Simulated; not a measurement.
Scan of the plane-wave cutoff (density cutoff scaled with it).
- system: KBr (Fm-3m, 2 atoms in the cell)
- method: DFT, r2SCAN, PAW with the program's default frozen-core files, scalar-relativistic; 7×7×7 k-mesh, Fermi–Dirac smearing of 0.02 eV
ΔE is the free energy less its value at the largest setting, 800 eV.
Dashed lines or grey bands mark the tolerance: 1 meV/atom and 0.1 GPa.
The pressure holds the program's Pulay correction for the finite basis; without it, low cutoffs would be much further off.
Values: 200 eV, 250 eV, 300 eV, 500 eV and 800 eV.

> How do the results converge (to 1 meV/atom and 0.1 GPa)?

The free energy at the last setting but one, 500 eV, is still more than 1 meV/atom from the largest setting's value, so the scan doesn't show it converged. It is off by 920 meV/atom at 200 eV, 21 meV/atom at 300 eV and 1.5 meV/atom at 500 eV (always above it). The pressure is within 0.1 GPa of the largest setting's value at every setting shown, 200 eV included. The largest deviation is 0.06 GPa. The smaller bases give higher energies, which fall towards the limit as the basis grows.

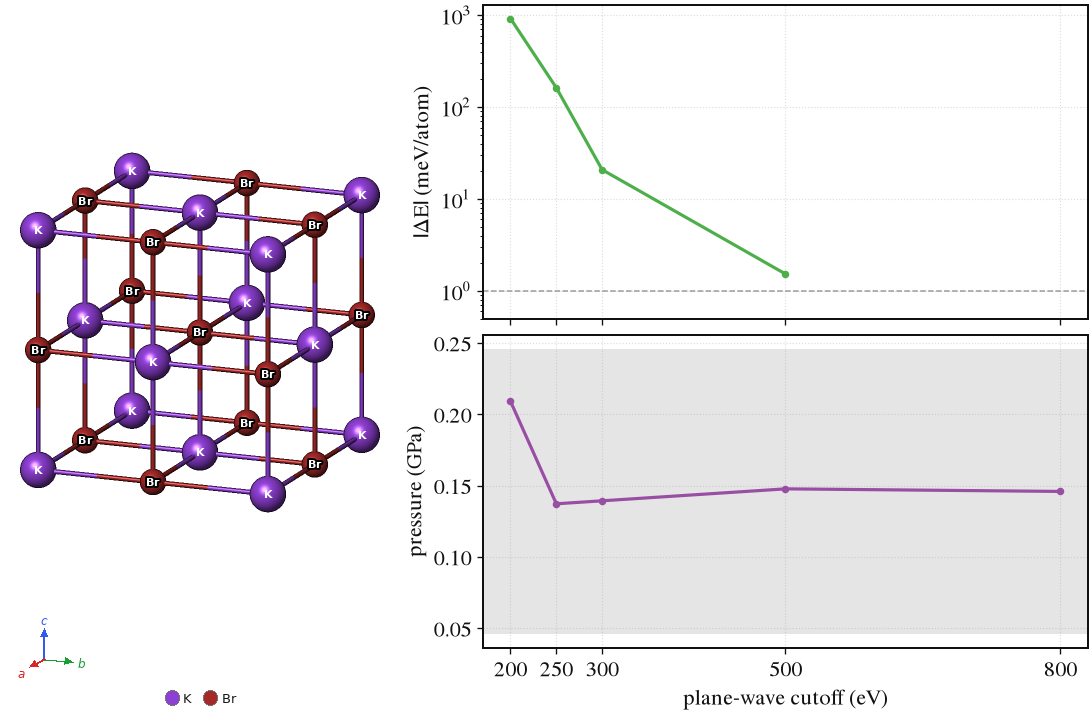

Beside the plot: the structure in its conventional cell.

Timing: 5 timed runs behind this (inputs of 2 atoms) needed 2.3 to 6 s of wall time each (median 2.7 s), on one thread of Arm Neoverse V2. Launch command: `dft run input.yaml --threads 1 --pin off --max-ram 2048MiB --backend cpu --events-out ev --progress --plain --runs-dir out`. The hosts were shared, and the program was a development build.
